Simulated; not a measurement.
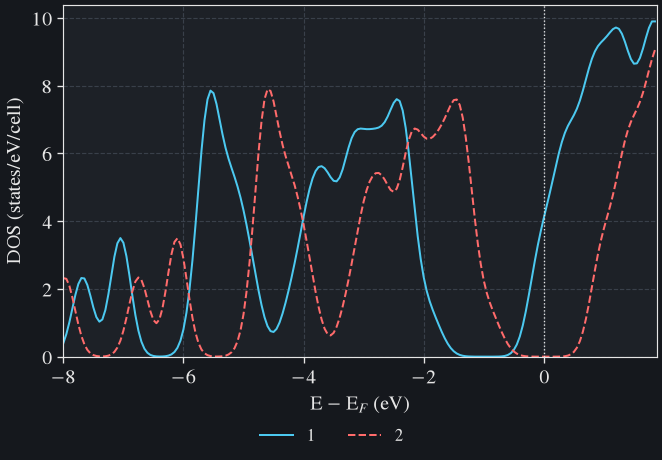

Densities of states of two runs on Cs2SiAs2, space group Ibam (No. 72), 10 atoms in the cell, each from its own Fermi level, built from the levels of each run's k mesh with Gaussians 0.4 eV wide, which blur the band edges.

Base run: DFT with r2SCAN, PAW plane waves, no spin polarisation, 4×4×4 k mesh, 500 eV cutoff, Fermi-Dirac smearing of 0.1 eV.

The second run changes total_charge from the default to -1, scf.mixing.algorithm from the default to broyden, scf.mixing.beta from the default to 0.5 and scf.mixing.ndim from the default to 2.

### Which curve is the changed run?

Curve 1. The base run has a gap of 1.49 eV on its mesh; the changed run has no gap on its mesh. The added electron puts the Fermi level into the conduction band.

On the base run: The atoms aren't at rest in this cell (largest force 0.4 eV/Å), so the relaxed material can differ.

Of two timed runs behind this (inputs of 10 atoms), the shorter needed 22 s of wall time and the longer 32 s, on one thread (processor not recorded). The program was a development build.
